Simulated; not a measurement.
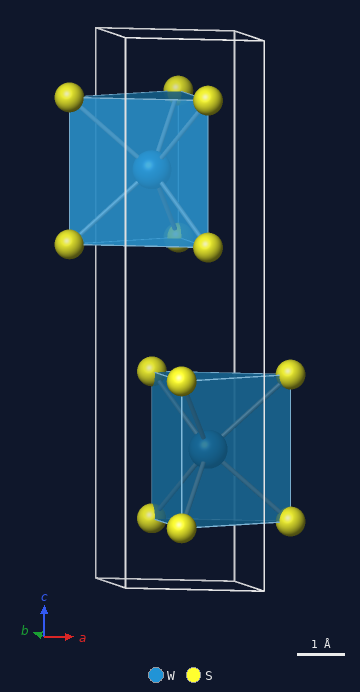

Reference structure: crystalline WS₂. Style: polyhedral. Shown: the cell of the calculation, from a free direction.

Theory: DFT PBEsol+D3(BJ), scalar-relativistic, plane waves, PAW. Settings: plane-wave cutoff 420 eV; k-point mesh 12 × 12 × 4; occupations gaussian; smearing width 0.02 eV; no spin polarisation.

The variant: The crystal is put under a hydrostatic pressure of 10 GPa. Cell and atoms are relaxed at that pressure.

The input:
```yaml
crystal:
  lattice:
    - [3.0320229417, 0.0, 0.0]
    - [-1.5160114709, 2.6258088923, 0.0]
    - [0.0, 0.0, 11.2288895657]
  atoms:
    - { symbol: W, position: [0.3333333333, 0.6666666667, 0.75] }
    - { symbol: W, position: [0.6666666667, 0.3333333333, 0.25] }
    - { symbol: S, position: [0.3333333333, 0.6666666667, 0.1117167198] }
    - { symbol: S, position: [0.6666666667, 0.3333333333, 0.6117167198] }
    - { symbol: S, position: [0.3333333333, 0.6666666667, 0.3882832802] }
    - { symbol: S, position: [0.6666666667, 0.3333333333, 0.8882832802] }
basis:
  ecutwfc: 420
kpoints:
  mp_grid: { grid: [12, 12, 4] }
hamiltonian:
  xc: pbesol
  dispersion: d3bj
scf:
  occupations: { method: gaussian, width: 0.02 }
output:
  forces: true
  stress: true
  eigenvalues: true
relax:
  adjacent_minimum: "off"
  f_tol: 0.008
  max_steps: 50
  cell: { stress_tol: 0.08, p_target: 10.0 }
```

Command:
```bash
dft run input.yaml --threads 1 --pin off --max-ram 2560MiB --backend cpu --events-out ev --progress --plain --runs-dir out
```

Q: What does the calculation give for the changed structure?

A: Cell: a = b 3.115 → 3.047 Å (−2.2 %), c 11.773 → 11.183 Å (−5.0 %). Volume −9.1 %. The largest moves relative to the cell, 0.087 Å, are those of S3, S4, S5 and S6. S3 goes along −c. W stays in place. Among the bonded contacts that change: S–W 2.389 → 2.365 Å. The space group stays P6_3/mmc (No. 194). It costs 40.6 meV per atom. The pressure goes from 0.0 to 10.0 GPa. The gap on the k-mesh: 0.66 eV before, 0.24 eV after.

The changed structure in the same view:

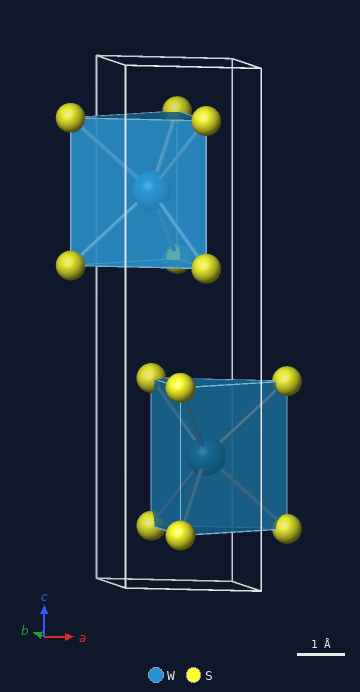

Timing: of two of the runs behind this (inputs of 6 atoms), the shorter took 29 s of wall time and the longer 47 s, on one thread of Arm Neoverse V1 or Intel Xeon Platinum 8259CL (Skylake/Cascade Lake). Among them: PBEsol+D3(BJ) cell relaxation, 29 s. The hosts were shared, and the program was a development build.
